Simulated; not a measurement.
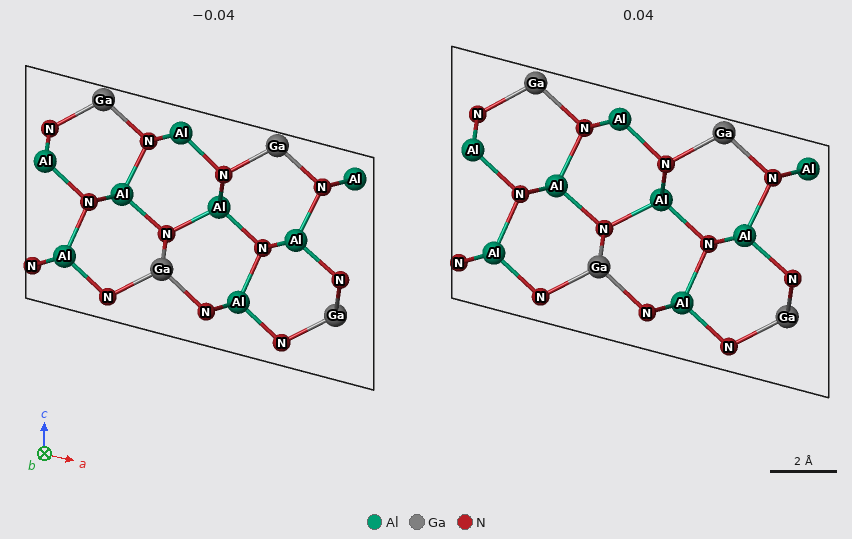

A crystal of Al$_{2}$GaN$_{3}$ (set up in Cm), under equal strain along all axes (cell held, atoms relaxed), with energies (extrapolated to zero smearing) counted from the relaxed crystal, which is the row at zero. The picture shows the first and the last member. The picture is a ball-and-stick view of the conventional cell (2 times the calculation's cell), seen along the b axis. Lengths and directions refer to the drawn axes.

Computed with an electronic-structure code: DFT r2SCAN, scalar-relativistic, plane waves, PAW. Set-up: plane-wave cutoff 500 eV; k-point mesh 8 × 8 × 4; occupations gaussian; smearing width 0.02 eV; no spin polarisation; atoms relaxed in a fixed cell; force threshold 0.008 eV/Å.

```
strain  energy (meV/atom)   a (Å)  b (Å)  c (Å)  band gap (eV)
 −0.04             112.50  11.016  3.006  7.117           4.87
 −0.02                  ?       ?      ?      ?              ?
   0.0               0.00  11.475  3.131  7.413           3.89
  0.02              23.44  11.704  3.194  7.562           3.42
  0.04              88.46  11.934  3.256  7.710           2.96
```

Question: One row is withheld. What does the calculation give there?

Answer: A parabola through three neighbouring rows (−0.04, 0.0, 0.02) gives, with Lagrange weights, (0.3333)(112.50) + (1.0000)(0.00) + (−0.3333)(23.44) = 29.68 meV/atom. The calculation gives 26.48 meV/atom (a = 11.245 Å, b = 3.069 Å, c = 7.265 Å). The estimate is 3.20 meV/atom too high. For the gap a parabola through the rows −0.04, 0.0, 0.02 gives 4.37 eV, and the calculation 4.37 eV (semilocal gaps, lower than measured ones as a rule). From the first member to the last: Ga–N 1.880 → 2.038 Å, Ga–N 1.866 → 2.022 Å, Al–N 1.827 → 1.983 Å.

The whole series:

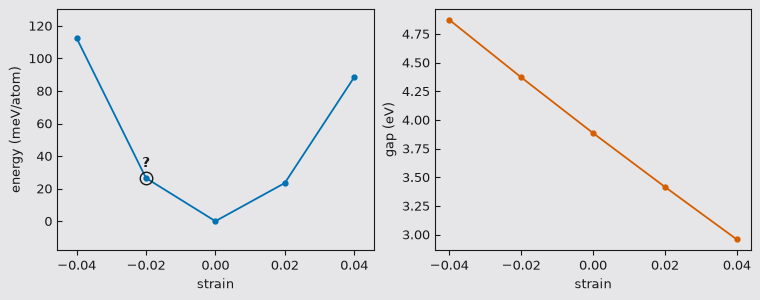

Whether another phase lies lower wasn't checked.

Wall time of the runs with 12 atoms in the input, where recorded: r2SCAN single point, 43 s on 2 threads of Arm Neoverse V2; r2SCAN relaxation (4 runs), 3.8 to 4.7 min each on 2 threads of Intel Xeon at 2.5 GHz (Skylake/Cascade Lake). Launch command: `dft run input.yaml --threads 2 --pin off --max-ram 5120MiB --backend cpu --events-out ev --progress --plain --runs-dir out`. Each time covers all that its run computed. The hosts were shared with other jobs. The program was a development build.
